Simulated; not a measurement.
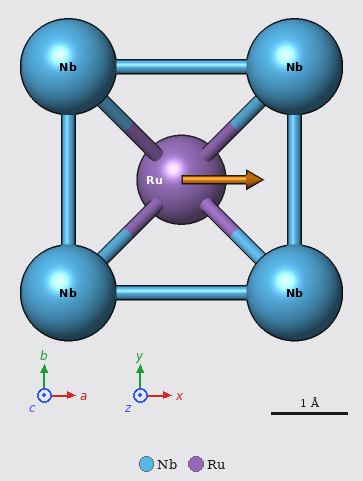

Solid NbRu (P4/mmm): the whole Ru sublattice is shifted rigidly, along Cartesian [1 0 0], all else fixed. The picture shows the reference cell. The orange arrows give the direction of positive displacement. Style: ball-and-stick. Shown: the cell of the calculation, along the c axis.

The calculation used DFT PBEsol, scalar-relativistic, plane waves, PAW. Settings: plane-wave cutoff 420 eV; k-point mesh 16 × 16 × 14; occupations gaussian; smearing width 0.15 eV; no spin polarisation. Energies (free energies at the smearing named) are counted from the cell as listed in its source, which wasn't relaxed.

Input
```yaml
crystal:
  lattice:
    - [3.0, 0.0, 0.0]
    - [0.0, 3.0, 0.0]
    - [0.0, 0.0, 3.38]
  atoms:
    - { symbol: Nb, position: [0.0, 0.0, 0.0] }
    - { symbol: Ru, position: [0.5, 0.5, 0.5] }
basis:
  ecutwfc: 420
kpoints:
  mp_grid: { grid: [16, 16, 14] }
hamiltonian:
  xc: pbesol
scf:
  occupations: { method: gaussian, width: 0.15 }
output:
  forces: true
  stress: true
  eigenvalues: true
  write_density: true
  write_potential: true
  elf: true
  volumetric_format: npy
```

Run as
```bash
dft run input.yaml --threads 1 --pin off --max-ram 2560MiB --backend cpu --events-out ev --progress --plain --runs-dir out
```

Q: Predict the energy profile (the displacement: −0.5000, −0.3750, −0.2500, −0.1250, 0.0000, 0.0625, 0.1250, 0.1875, 0.2500, 0.3125, 0.3750, 0.4375, 0.5000 Å).

A:
```
displacement (Å)  energy change (meV/cell)
         −0.5000                       579
         −0.3750                       326
         −0.2500                       149
         −0.1250                        38
          0.0000                         0
          0.0625                        10
          0.1250                        38
          0.1875                        85
          0.2500                       149
          0.3125                       230
          0.3750                       326
          0.4375                       440
          0.5000                       579
```

Points that are alike by symmetry were computed once.

Of the computed points the lowest is at the displacement 0.00 Å, 0 meV/cell. The curvature at zero is about 4.9 eV/Å² per cell. The well is symmetric. At the highest point the shortest interatomic distance is 2.47 Å, against 2.71 Å in the reference. The distortion takes the space group from P4/mmm to Pmm2.

The computed profile (hollow markers are points alike by symmetry):

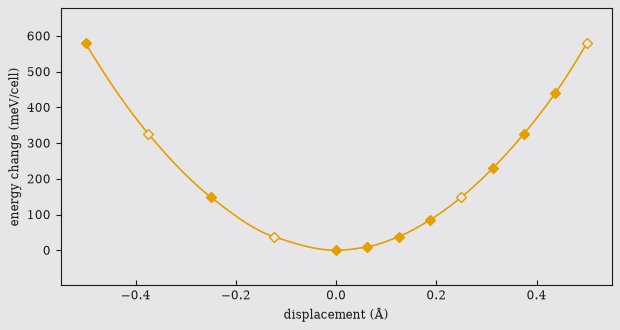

Time and hardware: 9 of the runs behind this (PBEsol single point; inputs of 2 atoms) took 11 to 34 s of wall time each (median 24 s), on one thread of Arm Neoverse V2. The hosts were shared, and the program was a development build.
